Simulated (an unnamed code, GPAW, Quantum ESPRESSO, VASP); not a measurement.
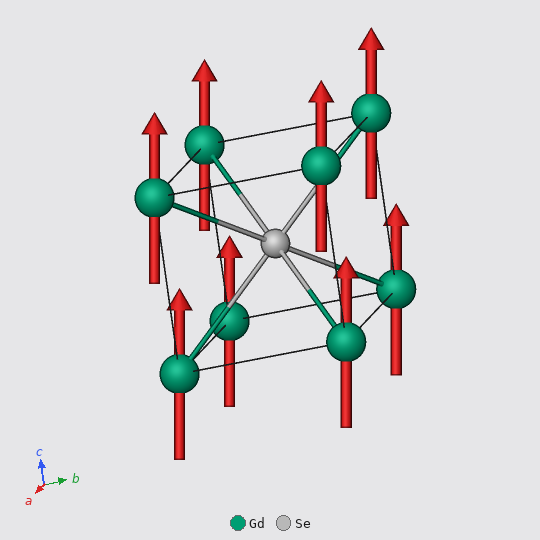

GdSe, rock salt (NaCl type), space group Fm-3m (No. 225), a = 5.771 Å, b = 5.771 Å, c = 5.771 Å, α = 90.00°, β = 90.00°, γ = 90.00°. The run's cell of 2 atoms, with the site moments from unnamed-code LAPW (all-electron) as arrows (above 0.25 μB; red up, blue down). The cell is a structure as deposited in the Crystallography Open Database.

One fixed geometry in four programs or potential sets. Alike in all runs: functional PBE; k mesh 8 × 8 × 8 on the run's cell of 2 atoms; occupations fermi-dirac, width 0.05 eV; collinear spin, ferromagnetic start; no spin-orbit coupling. All runs are metallic.

```tsv
program	pressure (GPa)	net moment (μB per cell of 2)
unnamed-code LAPW (all-electron)	3.3	6.75
GPAW (PAW data 1.2.1)	3.1	6.76
VASP (PBE potentials, release 64 Gd, Se)	3.3	6.75
Quantum ESPRESSO (SSSP 1.3 efficiency)	?	?
```

**Estimate the row of Quantum ESPRESSO (SSSP 1.3 efficiency).**

A pressure of 3.3 GPa and a moment of 6.76 μB. The other rows span 3.1 to 3.3 GPa and 6.75 to 6.76 μB.

**Is this cell larger or smaller than the equilibrium cell of this functional?**

Smaller: all pressures given are positive (3.1 to 3.3 GPa), so its volume would grow.

Plane-wave pressures hold the error of each finite cutoff. Each run keeps the magnetic state that it reached from a ferromagnetic start.

Notes on single rows: unnamed-code LAPW (all-electron): an open f shell can end in a state above the lowest; GPAW (PAW data 1.2.1): one-centre terms of the f shell are cut off.

Caveat: semilocal functionals underestimate gaps, so a compound with a small gap can come out metallic; semilocal functionals without U treat localised f shells poorly, and where the shell is open runs can settle in different occupations.

How long it took:

|  | unnamed code | GPAW | VASP | Quantum ESPRESSO |
| --- | --- | --- | --- | --- |
| wall time | 17 s | - | - | - |
| run on | 2 threads | 1 thread | 1 core | 1 thread |
| processor | Arm Neoverse V2 | Arm Neoverse V1 | Intel Xeon 6975P-C (Granite Rapids) | Arm Neoverse V1 |
| launch command | `dft run input.yaml --threads 2 --pin off --max-ram 6144MiB --backend cpu --events-out ev --progress --plain --runs-dir out` | `OMP_NUM_THREADS=1 python run.py` | `mpirun -np 1 vasp_std > vasp.out` | several commands |

Each run was timed once on a host shared with other jobs, which can slow it. A run may also have computed things that aren't shown. The unnamed code was a development build. The version of Quantum ESPRESSO was 7.5.
